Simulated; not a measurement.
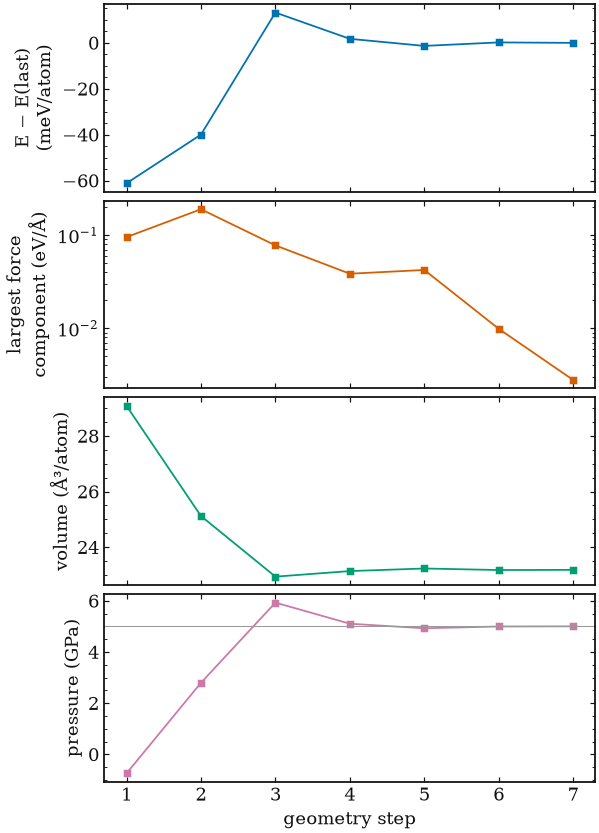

History of a geometry optimisation. The run: Na₆ZnSn₂ (C2/m, 9 atoms in the cell), by the program, DFT, PAW plane waves, r2SCAN; cutoff 500 eV, 4×4×3 k-mesh, Fermi–Dirac smearing of 0.0404 eV. Atoms and cell relax. A closing SCF on a freshly chosen basis isn't drawn.

The optimisation met its thresholds at geometry 7, counting the start as the first. The energy of the last step lies about 61 meV/atom above the first, with a rise at steps 2, 3 and 6. The target is 5 GPa, so the enthalpy and not the energy is minimised. The largest force component goes from about 0.095 eV/Å at the start to 2.8 × 10⁻³ eV/Å at the end, with a peak of 0.19 eV/Å at step 2. The volume shrinks from 29.1 to 23.2 Å³ per atom (−20 %), as the pressure goes from −0.74 GPa to about 5 GPa.

The run behind this (9 atoms in its input) took 2.7 min of wall time on 2 threads of Arm Neoverse V2. The host was shared, so the time is rough. The program was a development build.
